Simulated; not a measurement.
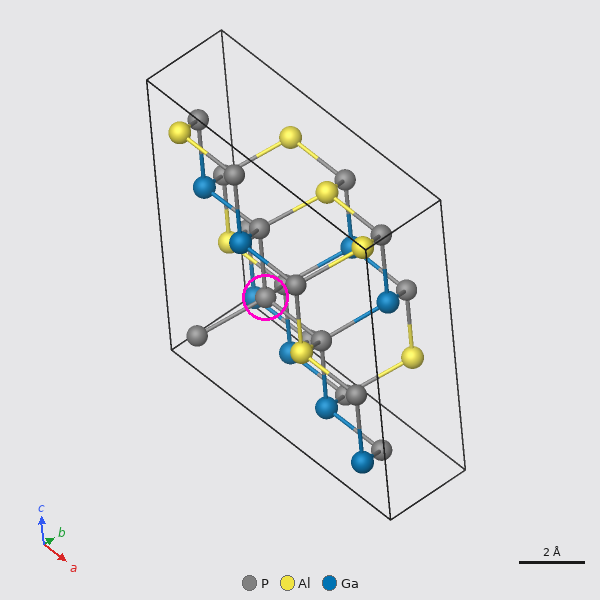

Crystal structure, ball-and-stick style, seen slightly off an axis. One supercell is framed, with atoms on its boundary repeated. The host is AlGaP₂, in a cell of 32 sites, and the cell is neutral. A ring marks the defect's site.

### Where does the cell differ from the host, and how?

Phosphorus on an aluminium site (an antisite). It is bonded to four P in a tetrahedral arrangement at about 2.4 Å.

The atoms were relaxed in the host's cell with the program, DFT PBE, scalar-relativistic, plane waves, PAW.

Time and hardware: a run of the PBE relaxation behind this needed 55 s (wall time) on 4 threads of Arm Neoverse V1. Shared machine; development build.
